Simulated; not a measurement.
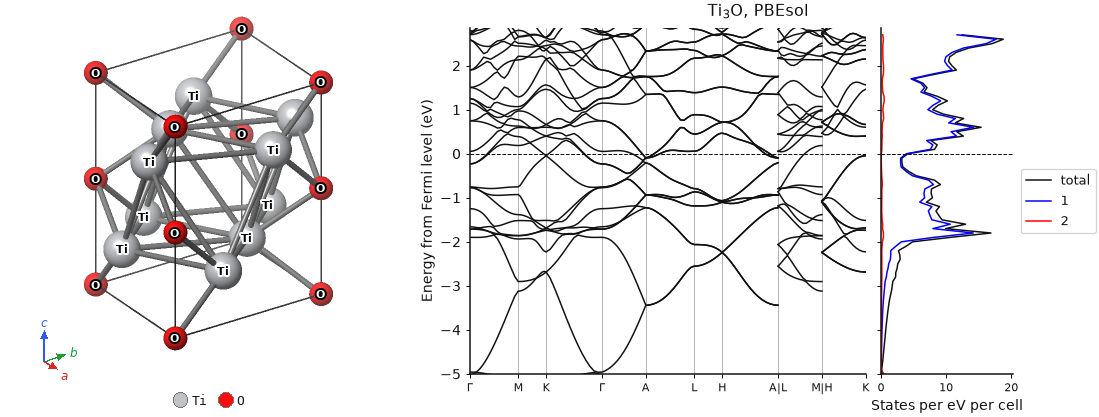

Band structure and density of states, beside the structure. Energies are counted from the Fermi level. The partial curves are projected on Löwdin-orthogonalised atomic shells.

Structure: Ti₃O, space group P6_3/mcm, 8 atoms in the cell.

Computed with an electronic-structure code: DFT PBEsol, scalar-relativistic, plane waves, PAW, no spin polarisation, 12×12×8 k mesh, 420 eV cutoff, Gaussian smearing of 0.1 eV.

**Assign each number in the legend. The candidates: O 2p, Ti 3d.**

1 is Ti 3d; 2 is O 2p.

**Metal, semiconductor or insulator?**

A metal: bands cross the Fermi level along this path.

Time and hardware: the PBEsol single point behind this took 1.8 min of wall time on 2 threads of Intel Xeon Platinum 8488C (Sapphire Rapids). Shared host; development build.
